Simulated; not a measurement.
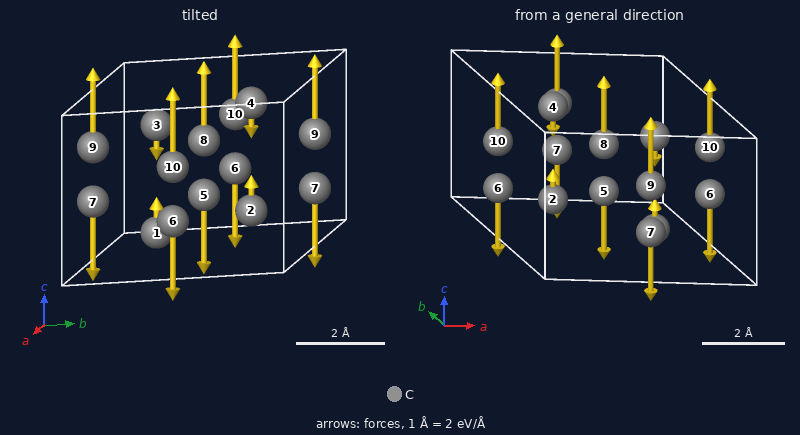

View slightly off an axis and from a general direction, drawn as a spheres-only model. Atoms at the boundary of the simulation cell (the box) are drawn once for each face, edge or corner they touch. The arrows are the computed forces on the atoms.

System: C. The numbers come from DFT PBE, scalar-relativistic, plane waves, PAW, using plane waves to 420 eV, a 12×12×10 sampling of the Brillouin zone, Gaussian smearing of 0.15 eV, no spin polarisation.

Q: Would an optimiser stop at this geometry?

A: No. The atoms still feel forces of up to about 3.1 eV/Å, far above a usual threshold of 0.01 to 0.03 eV/Å.

The model was built from a structure as deposited in the Crystallography Open Database. The cell was then strained or its atoms displaced on purpose. It went into a calculation with the program.

Timing: the PBE single point behind this (10 atoms in its input) took 8.1 s of wall time on 2 threads of Intel Xeon Platinum 8259CL (Skylake/Cascade Lake), with a peak memory of 0.56 GiB. The host was shared with other jobs. The program was a development build.
